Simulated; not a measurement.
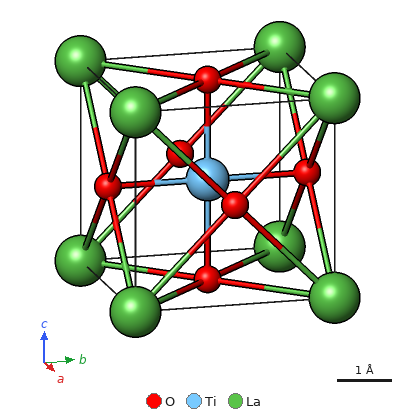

The figure gives a ball-and-stick picture of the atoms, viewed slightly off an axis. The parallelepiped is the conventional unit cell.

Cell parameters: a = 3.88 Å, b = 3.88 Å, c = 3.88 Å, α = 90.00°, β = 90.00°, γ = 90.00°.

Sticks mark La–O up to 3.46 Å, O–Ti up to 2.45 Å (cut-off distances).

Question: Formula?

Answer: LaTiO3. The cell holds 1 La, 1 Ti, 3 O, counting shared atoms by their share.

Question: Name the structure type.

Answer: Cubic perovskite.

Question: What is the coordination of Ti?

Answer: Each Ti has six O in an octahedral arrangement at about 1.9 Å.

Question: In how many dimensions do the bonds extend?

Answer: The bonds build a three-dimensional framework.

Provenance: a structure as deposited in the Crystallography Open Database, scaled to 97.2 % of the listed volume; not relaxed. It went into a calculation with the program.

At this level of theory the cell isn't at rest (compressed, at 8 GPa), so its distances can differ from those at equilibrium, the more so the softer the solid.

Timing: the run behind this (10 atoms in its input) needed 1.8 min of wall time on 2 threads (processor not recorded). The program was a development build.
